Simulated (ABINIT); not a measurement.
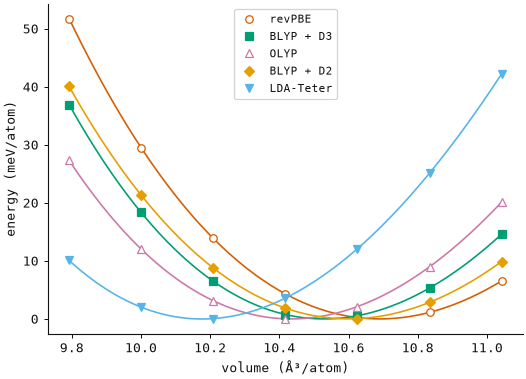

The plot gives the computed energy against volume, with one curve for each functional, for AlN (space group F-43m).

Method: plane-wave DFT, no spin polarisation; energies at scaled volumes of the given cell, shape and fractions fixed, counted from the fit's minimum, third-order Birch-Murnaghan fit (ABINIT 10.8.3). All runs: no spin polarisation.

k mesh 10×10×10; occupations Fermi–Dirac; smearing width 0.05 eV.

Settings that differ: revPBE: wave cutoff 1140 eV, potentials PseudoDojo-NC-SR-PBE-v0.4.1-standard; BLYP + D3: wave cutoff 680 eV, potentials JTH-PAW-PBE-v2.0; OLYP: wave cutoff 1140 eV, potentials PseudoDojo-NC-SR-PBE-v0.4.1-standard; BLYP + D2: wave cutoff 680 eV, potentials JTH-PAW-PBE-v2.0; LDA-Teter: wave cutoff 1140 eV, potentials PseudoDojo-NC-SR-LDA-v0.4.1-standard.

Tabulate the plotted points.

revPBE:
```
volume (Å³/atom)  energy (meV/atom)
            9.79              51.76
           10.00              29.49
           10.21              13.88
           10.42               4.31
           10.63               0.23
           10.83               1.13
           11.04               6.55
```

BLYP + D3:
```
volume (Å³/atom)  energy (meV/atom)
            9.79              36.91
           10.00              18.34
           10.21               6.49
           10.42               0.71
           10.63               0.56
           10.83               5.38
           11.04              14.60
```

OLYP:
```
volume (Å³/atom)  energy (meV/atom)
            9.79              27.32
           10.00              12.04
           10.21               3.14
           10.42               0.02
           10.63               2.12
           10.83               8.97
           11.04              20.10
```

BLYP + D2:
```
volume (Å³/atom)  energy (meV/atom)
            9.79              40.06
           10.00              21.35
           10.21               8.80
           10.42               1.82
           10.63               0.04
           10.83               2.88
           11.04               9.85
```

LDA-Teter:
```
volume (Å³/atom)  energy (meV/atom)
            9.79              10.10
           10.00               2.05
           10.21               0.07
           10.42               3.59
           10.63              12.09
           10.83              25.10
           11.04              42.18
```

Keep in mind: pressures at fixed basis lie under the slope of the energies; the cutoff is too low for a sound stress, which is left out (BLYP + D3, BLYP + D2).

Wall-clock times with 2 atoms in the input: BLYP+D2 equation of state, 78 s; BLYP+D3 equation of state, 79 s; OLYP equation of state, 99 s; LDA-Teter equation of state, 1.9 min; revPBE equation of state, 2 min. They ran on one thread of Arm Neoverse V1 or Arm Neoverse V2. Launch command: `abinit run.abi > log 2>&1`. Each time covers all that its run computed. The hosts were shared with other jobs.
